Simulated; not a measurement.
## Geometry relaxation of MnB$_{2}$ (part 1 of 2)

MnB$_{2}$ (P6/mmm, 3 atoms in the cell), computed with DFT PBEsol, scalar-relativistic, plane waves, PAW, spin-polarised.

The structure derives from an entry of the Crystallography Open Database. Figures and captions count atoms from 1; the log counts them from 0 in places.

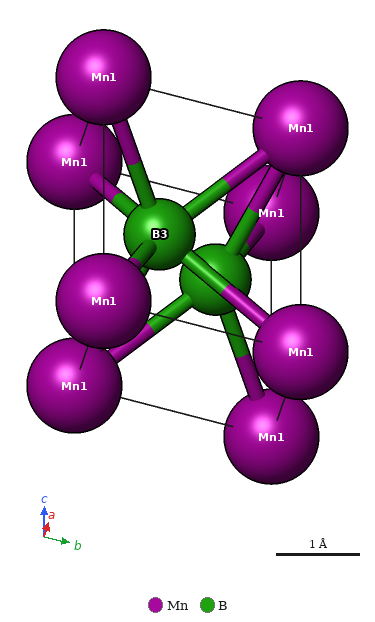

**Figure 1.** The input geometry (ball-and-stick view of the cell of the calculation, seen at an oblique angle; atoms are numbered from 1 in the order of the input).

### The input
```yaml
crystal:
  lattice:
    - [2.9719169387, 0.0, 0.0]
    - [-1.4859584694, 2.5737555668, 0.0]
    - [0.0, 0.0, 2.879522066]
  atoms:
    - { symbol: Mn, position: [0.0, 0.0, 0.0], spin: 1.84 }
    - { symbol: B, position: [0.3333333333, 0.6666666667, 0.5] }
    - { symbol: B, position: [0.6666666667, 0.3333333333, 0.5] }
basis:
  ecutwfc: 420
kpoints:
  mp_grid: { grid: [18, 18, 14] }
hamiltonian:
  xc: pbesol
scf:
  occupations: { method: gaussian, width: 0.1 }
output:
  forces: true
  stress: true
  eigenvalues: true
  populations: true
  write_density: true
  write_potential: true
  elf: true
  volumetric_format: npy
magnetization:
  spin_polarized: true
relax:
  adjacent_minimum: "off"
  f_tol: 0.005
  max_steps: 80
  cell: { stress_tol: 0.05 }
```

Hardware: 1 thread of an x86-64 CPU, shared host.

Launch command:
```bash
dft run input.yaml --threads 1 --pin off --max-ram 1331MiB --backend cpu --events-out ev --progress --plain --runs-dir out
```

### Output
```
Engine: dft, x86_64-unknown-linux-gnu
Pseudopotentials: kind: paw
Pseudopotential: Mn, paw, valence charge 15, recommended cutoff 420 eV (normal), Mn.paw
Pseudopotential: B, paw, valence charge 3, recommended cutoff 420 eV (normal), B.paw
Functional definition: PBEsol
  exchange = pbesol_x
  correlation = pbesol_c
Crystal: 3 atoms, lattice volume = 22.025 Å³
Basis set: ecut = 420 eV, 405 PW (Γ), exchange–correlation on 40×40×40 points (8 copies of the dense FFT grid, shifted against one another)
Bands: 16, of which v1, the nominal top of the filled ones, is band 11 counted from 1 (10 counted from 0)
Symmetry: 24 space group operations
Space group: P6/mmm (ITA 191), of the structure as read, at distance tolerance 2.8e-5 Å
Magnetic group: BNS 191.233 (UNI 1463), of the structure as read, at distance tolerance 2.8e-5 Å
k-points: 296 of 4536
Non-local potential: Mn, projectors of the file, l = 0: 3, l = 1: 2, l = 2: 3, l = 3: 1
Non-local potential: B, projectors of the file, l = 0: 2, l = 1: 2, l = 2: 1
PAW form: soft (Blöchl's): semilocal exchange-correlation on the pseudo side does not see the compensation charge
PAW frozen core: Mn, regenerated for the run's functional, and the local potential with it (the file was generated under x = pbe(κ = 0.804, μ = 0.2195149727645171), c = pbe(β = 0.06672455060314922))
PAW frozen core: B, regenerated for the run's functional, and the local potential with it (the file was generated under x = pbe(κ = 0.804, μ = 0.2195149727645171), c = pbe(β = 0.06672455060314922))
PAW one-centre angular grid: Mn, 590 points (default); XC on 64 Gauss nodes
PAW one-centre angular grid: B, 110 points (default); XC on 64 Gauss nodes
Initial density: superposition of atomic densities (chi_scale 0.1, normalization cell)
Starting moments: Σ|m| = 1.84 μB on 1 of 3 sites
Initial wavefunctions: pseudopotential atomic-orbital guess
Functional: x = pbesol(κ = 0.804, μ = 0.12345679012345678), c = pbesol(β = 0.046)
SCF iter   1: F=—  HF=-4177.210585 eV  |F-HF|=—  |Δ(HF+E_count)|=         —  Δρ=1.00e-1 (↑9.81e-2 ↓1.00e-1)  dr2=9.61e0  dr2_m=6.86e-2  M=1.788 μB ∫|m|=1.818 μB  β_m=0.30  ethr=3.10e-3  ⟨swp⟩=4.1  Hψ=40238  notcnv=0
Mixer restart at iter 1: flushing history
preconditioner: auto → none  [metal: Δε(μ)=0.003 eV  Ē_g=10.578 eV  σ=0.100 eV  W_gap=0.02  n_scr=8 (ndim 8)  ℏωp=28.5 eV  f_vac=0.000  D(μ)=1.37/eV (n_scr^D=20)  sad-step TF]
SCF iter   2: F=—  HF=-4174.163850 eV  |F-HF|=—  |Δ(HF+E_count)|=    3.05e0  Δρ=4.48e-2 (↑3.64e-2 ↓4.48e-2)  dr2=1.50e0  dr2_m=9.92e-2  M=1.857 μB ∫|m|=1.906 μB  β_m=0.37  ethr=3.10e-3  ⟨swp⟩=3.1  Hψ=24483  notcnv=0  defer=476
SCF iter   3: F=—  HF=-4173.958978 eV  |F-HF|=—  |Δ(HF+E_count)|=   2.05e-1  Δρ=3.25e-2 (↑3.25e-2 ↓1.25e-2)  dr2=1.81e-1  dr2_m=4.18e-2  M=1.835 μB ∫|m|=1.912 μB  β_m=0.52  ethr=3.10e-3  ⟨swp⟩=2.0  Hψ=16567  notcnv=0  defer=481
SCF iter   4: F=—  HF=-4174.721067 eV  |F-HF|=—  |Δ(HF+E_count)|=         —  Δρ=1.98e-2 (↑1.98e-2 ↓1.18e-2)  dr2=1.72e-1  dr2_m=7.80e-3  M=1.791 μB ∫|m|=1.876 μB  β_m=0.52  ethr=8.60e-4  ⟨swp⟩=3.0  Hψ=19905  notcnv=0  defer=475
Mixer restart at iter 4: flushing history
SCF iter   5: F=—  HF=-4175.031814 eV  |F-HF|=—  |Δ(HF+E_count)|=   3.11e-1  Δρ=1.43e-2 (↑1.43e-2 ↓7.63e-3)  dr2=7.70e-2  dr2_m=3.63e-3  M=1.762 μB ∫|m|=1.834 μB  β_m=0.42  ethr=8.21e-4  ⟨swp⟩=3.2  Hψ=21380  notcnv=0  defer=507
SCF iter   6: F=—  HF=-4174.999245 eV  |F-HF|=—  |Δ(HF+E_count)|=   3.26e-2  Δρ=5.56e-3 (↑3.25e-3 ↓5.56e-3)  dr2=1.50e-2  dr2_m=1.21e-3  M=1.757 μB ∫|m|=1.835 μB  β_m=0.60  ethr=3.67e-4  ⟨swp⟩=2.4  Hψ=18113  notcnv=0  defer=513
SCF iter   7: F=—  HF=-4175.054000 eV  |F-HF|=—  |Δ(HF+E_count)|=   5.48e-2  Δρ=2.54e-3 (↑1.77e-3 ↓2.54e-3)  dr2=2.82e-3  dr2_m=1.86e-4  M=1.746 μB ∫|m|=1.820 μB  β_m=0.66  ethr=7.13e-5  ⟨swp⟩=2.1  Hψ=16181  notcnv=0  defer=509
SCF iter   8: F=—  HF=-4175.064941 eV  |F-HF|=—  |Δ(HF+E_count)|=   1.09e-2  Δρ=8.52e-4 (↑3.19e-4 ↓8.52e-4)  dr2=1.56e-4  dr2_m=5.66e-5  M=1.737 μB ∫|m|=1.809 μB  β_m=0.69  ethr=1.34e-5  ⟨swp⟩=2.4  Hψ=17527  notcnv=0  defer=506
SCF iter   9: F=—  HF=-4175.065798 eV  |F-HF|=—  |Δ(HF+E_count)|=   8.56e-4  Δρ=3.21e-4 (↑6.81e-5 ↓3.21e-4)  dr2=3.12e-5  dr2_m=4.90e-6  M=1.735 μB ∫|m|=1.806 μB  β_m=0.79  ethr=7.43e-7  ⟨swp⟩=2.1  Hψ=14374  notcnv=0  defer=509
SCF iter  10: F=—  HF=-4175.065853 eV  |F-HF|=—  |Δ(HF+E_count)|=   5.52e-5  Δρ=2.94e-5 (↑1.11e-5 ↓2.94e-5)  dr2=1.45e-7  dr2_m=7.41e-8  M=1.734 μB ∫|m|=1.805 μB  β_m=0.78  ethr=1.48e-7  ⟨swp⟩=2.1  Hψ=13273  notcnv=0  defer=508
SCF iter  11: F=—  HF=-4175.065853 eV  |F-HF|=—  |Δ(HF+E_count)|=   2.81e-7  Δρ=6.53e-6 (↑6.53e-6 ↓5.60e-6)  dr2=3.32e-8  dr2_m=2.44e-10  M=1.734 μB ∫|m|=1.805 μB  β_m=0.89  ethr=6.91e-10  ⟨swp⟩=2.1  Hψ=14552  notcnv=0  defer=508
SCF iter  12: F=-4175.065853 eV  HF=-4175.065853 eV  |F-HF|=1.64e-8  |Δ(HF+E_count)|=   1.35e-8  Δρ=4.74e-6 (↑4.01e-6 ↓4.74e-6)  dr2=1.81e-8  dr2_m=6.38e-11  M=1.734 μB ∫|m|=1.805 μB  ethr=1.58e-10  ⟨swp⟩=8.2  Hψ=53071  notcnv=0
the search or the solves at the SCF's close seem to have found levels that the self-consistency loop had missed (the run counts 1). By its estimate they hold under 1e-12 electrons; where the run keeps them, the occupations were computed again with them
SCF 1 converged in 12 iterations: F = -4175.065853 eV  dr2 = 1.81e-8
  greatest PAW one-centre occupation: 1.001 electrons in one spin orbital (limit 2), on the Mn atom at site 0 (counted from 0), in its partial waves of l = 1
relax step   1: F+E_penalty+E_count = -4175.06585339 eV  Δ(F+E_penalty+E_count) = +0.000e0 eV  max|allowed force component| = 3.454e-16 eV/Å  Δτ_max = 0.0000 Å  P = -0.566 GPa  Ω = 22.025 Å³  (12 SCF iters, dr2 threshold 1.00e-7 eV, accepted)
Crystal: 3 atoms, lattice volume = 22.004 Å³
Initial density: handed on by an earlier stage of this run
Starting moments: Σ|m| = 1.84 μB on 1 of 3 sites; this step starts from the density that it was given
Initial wavefunctions: those handed on with the density
iter 1 solved again at ethr=2.18e-7 eV; its pass at ethr=3.10e-3 eV (dr2=4.57e-5 eV) is discarded
SCF iter   1: F=—  HF=-4175.065955 eV  |F-HF|=—  |Δ(HF+E_count)|=         —  Δρ=2.84e-4 (↑2.84e-4 ↓1.44e-4)  dr2=4.63e-5  dr2_m=1.30e-6  M=1.733 μB ∫|m|=1.804 μB  β_m=0.65  ethr=2.18e-7  ⟨swp⟩=1.2  Hψ=45525  notcnv=0
preconditioner: auto → none  [metal: Δε(μ)=0.002 eV  Ē_g=10.159 eV  σ=0.100 eV  W_gap=0.01  n_scr=2 (ndim 8)  ℏωp=28.5 eV  f_vac=0.000  D(μ)=0.82/eV (n_scr^D=8)]
SCF iter   2: F=—  HF=-4175.065944 eV  |F-HF|=—  |Δ(HF+E_count)|=   1.09e-5  Δρ=3.46e-4 (↑3.46e-4 ↓2.17e-4)  dr2=5.62e-5  dr2_m=8.58e-7  M=1.734 μB ∫|m|=1.804 μB  β_m=0.28  ethr=2.18e-7  ⟨swp⟩=2.0  Hψ=15538  notcnv=0
SCF iter   3: F=—  HF=-4175.065936 eV  |F-HF|=—  |Δ(HF+E_count)|=   8.08e-6  Δρ=4.68e-5 (↑3.57e-5 ↓4.68e-5)  dr2=6.09e-7  dr2_m=4.87e-8  M=1.733 μB ∫|m|=1.804 μB  β_m=0.47  ethr=2.18e-7  ⟨swp⟩=2.7  Hψ=14845  notcnv=0
SCF iter   4: F=—  HF=-4175.065940 eV  |F-HF|=—  |Δ(HF+E_count)|=   3.96e-6  Δρ=4.72e-5 (↑1.29e-5 ↓4.72e-5)  dr2=7.75e-7  dr2_m=8.20e-8  M=1.733 μB ∫|m|=1.804 μB  β_m=0.73  ethr=2.90e-9  ⟨swp⟩=2.0  Hψ=15325  notcnv=0
SCF iter   5: F=—  HF=-4175.065944 eV  |F-HF|=—  |Δ(HF+E_count)|=   3.99e-6  Δρ=2.00e-5 (↑2.00e-5 ↓1.50e-5)  dr2=1.46e-8  dr2_m=5.36e-8  M=1.733 μB ∫|m|=1.803 μB  β_m=0.87  ethr=2.90e-9  ⟨swp⟩=2.0  Hψ=15662  notcnv=0
SCF iter   6: F=—  HF=-4175.065944 eV  |F-HF|=—  |Δ(HF+E_count)|=   3.02e-8  Δρ=1.89e-5 (↑1.72e-5 ↓1.89e-5)  dr2=2.98e-7  dr2_m=3.80e-10  M=1.733 μB ∫|m|=1.803 μB  β_m=0.87  ethr=6.96e-11  ⟨swp⟩=3.0  Hψ=19000  notcnv=0
SCF iter   7: F=-4175.065944 eV  HF=-4175.065944 eV  |F-HF|=1.78e-7  |Δ(HF+E_count)|=   3.12e-7  Δρ=1.62e-5 (↑1.24e-5 ↓1.62e-5)  dr2=1.97e-7  dr2_m=9.11e-10  M=1.733 μB ∫|m|=1.803 μB  ethr=6.96e-11  ⟨swp⟩=5.0  Hψ=51300  notcnv=0
SCF 2 converged in 7 iterations: F = -4175.065944 eV  dr2 = 1.97e-7
relax step   2: F+E_penalty+E_count = -4175.06594403 eV  Δ(F+E_penalty+E_count) = -9.063e-5 eV  max|allowed force component| = 1.542e-16 eV/Å  Δτ_max = 0.0000 Å  P = -0.271 GPa  Ω = 22.004 Å³  energy of the carried Pulay correction = +3.292e-5 eV  (7 SCF iters, dr2 threshold 3.00e-7 eV, accepted)
Crystal: 3 atoms, lattice volume = 21.983 Å³
iter 1 solved again at ethr=1.98e-7 eV; its pass at ethr=3.10e-3 eV (dr2=4.15e-5 eV) is discarded
SCF iter   1: F=—  HF=-4175.066001 eV  |F-HF|=—  |Δ(HF+E_count)|=         —  Δρ=2.81e-4 (↑2.81e-4 ↓1.31e-4)  dr2=4.21e-5  dr2_m=1.45e-6  M=1.732 μB ∫|m|=1.802 μB  β_m=0.65  ethr=1.98e-7  ⟨swp⟩=1.1  Hψ=45505  notcnv=0
preconditioner: auto → none  [metal: Δε(μ)=0.001 eV  Ē_g=10.167 eV  σ=0.100 eV  W_gap=0.01  n_scr=2 (ndim 8)  ℏωp=28.6 eV  f_vac=0.000  D(μ)=0.82/eV (n_scr^D=8)]
SCF iter   2: F=—  HF=-4175.065991 eV  |F-HF|=—  |Δ(HF+E_count)|=   9.75e-6  Δρ=3.32e-4 (↑3.32e-4 ↓2.13e-4)  dr2=5.26e-5  dr2_m=7.29e-7  M=1.732 μB ∫|m|=1.803 μB  β_m=0.28  ethr=1.98e-7  ⟨swp⟩=2.0  Hψ=15590  notcnv=0
SCF iter   3: F=—  HF=-4175.065984 eV  |F-HF|=—  |Δ(HF+E_count)|=   7.64e-6  Δρ=5.00e-5 (↑3.37e-5 ↓5.00e-5)  dr2=6.45e-7  dr2_m=5.90e-8  M=1.732 μB ∫|m|=1.802 μB  β_m=0.48  ethr=1.98e-7  ⟨swp⟩=2.7  Hψ=14877  notcnv=0
SCF iter   4: F=—  HF=-4175.065988 eV  |F-HF|=—  |Δ(HF+E_count)|=   4.02e-6  Δρ=4.79e-5 (↑1.25e-5 ↓4.79e-5)  dr2=7.75e-7  dr2_m=8.77e-8  M=1.732 μB ∫|m|=1.802 μB  β_m=0.74  ethr=3.07e-9  ⟨swp⟩=2.0  Hψ=15295  notcnv=0
SCF iter   5: F=—  HF=-4175.065992 eV  |F-HF|=—  |Δ(HF+E_count)|=   3.97e-6  Δρ=2.51e-5 (↑2.51e-5 ↓1.07e-5)  dr2=6.93e-8  dr2_m=4.79e-8  M=1.732 μB ∫|m|=1.802 μB  β_m=0.83  ethr=3.07e-9  ⟨swp⟩=2.0  Hψ=15811  notcnv=0
SCF iter   6: F=—  HF=-4175.065992 eV  |F-HF|=—  |Δ(HF+E_count)|=   8.66e-8  Δρ=1.69e-5 (↑1.69e-5 ↓1.56e-5)  dr2=2.36e-7  dr2_m=2.53e-10  M=1.731 μB ∫|m|=1.801 μB  β_m=0.80  ethr=3.30e-10  ⟨swp⟩=2.1  Hψ=15597  notcnv=0
SCF iter   7: F=—  HF=-4175.065992 eV  |F-HF|=—  |Δ(HF+E_count)|=   1.29e-7  Δρ=3.09e-6 (↑2.90e-6 ↓3.09e-6)  dr2=8.35e-9  dr2_m=1.80e-11  M=1.731 μB ∫|m|=1.801 μB  β_m=0.90  ethr=3.30e-10  ⟨swp⟩=2.0  Hψ=15461  notcnv=0
SCF iter   8: F=-4175.065992 eV  HF=-4175.065992 eV  |F-HF|=3.88e-9  |Δ(HF+E_count)|=   1.14e-8  Δρ=2.41e-6 (↑1.81e-6 ↓2.41e-6)  dr2=4.29e-9  dr2_m=2.26e-11  M=1.732 μB ∫|m|=1.801 μB  ethr=3.98e-11  ⟨swp⟩=4.5  Hψ=46887  notcnv=0
SCF 3 converged in 8 iterations: F = -4175.065992 eV  dr2 = 4.29e-9
relax step   3: F+E_penalty+E_count = -4175.06599164 eV  Δ(F+E_penalty+E_count) = -4.761e-5 eV  max|allowed force component| = 3.084e-16 eV/Å  Δτ_max = 0.0000 Å  P = +0.006 GPa  Ω = 21.983 Å³  energy of the carried Pulay correction = +6.362e-5 eV  (8 SCF iters, dr2 threshold 2.08e-7 eV, accepted)
Initial wavefunctions: pseudopotential atomic-orbital guess (no wavefunctions were taken with the density)
iter 1 solved again at ethr=2.99e-9 eV; its pass at ethr=3.10e-3 eV (dr2=6.27e-7 eV) is discarded
SCF iter   1: F=—  HF=-4175.065930 eV  |F-HF|=—  |Δ(HF+E_count)|=         —  Δρ=2.94e-6 (↑2.58e-6 ↓2.94e-6)  dr2=6.82e-10  dr2_m=7.82e-11  M=1.732 μB ∫|m|=1.801 μB  β_m=0.65  ethr=2.99e-9  ⟨swp⟩=3.5  Hψ=70445  notcnv=0
preconditioner: auto → none  [metal: Δε(μ)=0.002 eV  Ē_g=10.166 eV  σ=0.100 eV  W_gap=0.01  n_scr=2 (ndim 8)  ℏωp=28.6 eV  f_vac=0.000  D(μ)=0.82/eV (n_scr^D=8)]
SCF iter   2: F=—  HF=-4175.065930 eV  |F-HF|=—  |Δ(HF+E_count)|=   1.19e-9  Δρ=1.08e-6 (↑9.53e-7 ↓1.08e-6)  dr2=1.64e-10  dr2_m=1.18e-11  M=1.732 μB ∫|m|=1.801 μB  β_m=0.65  ethr=3.25e-12  ⟨swp⟩=2.1  Hψ=15032  notcnv=0
SCF iter   3: F=—  HF=-4175.065930 eV  |F-HF|=—  |Δ(HF+E_count)|=  3.81e-10  Δρ=5.57e-7 (↑5.57e-7 ↓1.73e-7)  dr2=7.84e-11  dr2_m=8.44e-12  M=1.732 μB ∫|m|=1.801 μB  β_m=0.51  ethr=1.00e-12  ⟨swp⟩=2.0  Hψ=14514  notcnv=0
SCF iter   4: F=—  HF=-4175.065930 eV  |F-HF|=—  |Δ(HF+E_count)|=  4.27e-11  Δρ=1.28e-7 (↑3.20e-8 ↓1.28e-7)  dr2=5.07e-12  dr2_m=7.07e-13  M=1.732 μB ∫|m|=1.801 μB  β_m=0.70  ethr=1.00e-12  ⟨swp⟩=2.1  Hψ=12076  notcnv=0
SCF iter   5: F=—  HF=-4175.065930 eV  |F-HF|=—  |Δ(HF+E_count)|=  2.18e-11  Δρ=8.10e-8 (↑2.07e-8 ↓8.10e-8)  dr2=1.92e-12  dr2_m=3.77e-13  M=1.732 μB ∫|m|=1.801 μB  β_m=0.85  ethr=1.00e-12  ⟨swp⟩=1.0  Hψ=9472  notcnv=0
SCF iter   6: F=-4175.065930 eV  HF=-4175.065930 eV  |F-HF|=2.55e-11  |Δ(HF+E_count)|=  1.18e-11  Δρ=1.92e-7 (↑1.46e-7 ↓1.92e-7)  dr2=2.79e-11  dr2_m=1.35e-13  M=1.732 μB ∫|m|=1.801 μB  ethr=1.00e-12  ⟨swp⟩=3.8  Hψ=35609  notcnv=0
SCF 4 converged in 6 iterations: F = -4175.065930 eV  dr2 = 2.79e-11
relax step   4: F+E_penalty+E_count = -4175.06592977 eV  Δ(F+E_penalty+E_count) = +6.186e-5 eV  max|allowed force component| = 3.639e-16 eV/Å  Δτ_max = 0.0000 Å  P = +0.003 GPa  Ω = 21.983 Å³  stress off target by 7.13e-3 GPa  SCF on the basis re-selected at this cell (its energy is not comparable with the rows above)  (6 SCF iters)
```

Run time: a run of the PBEsol cell relaxation behind this (3 atoms in its input) needed 34 s of wall time on one thread (processor not recorded). The program was a development build.
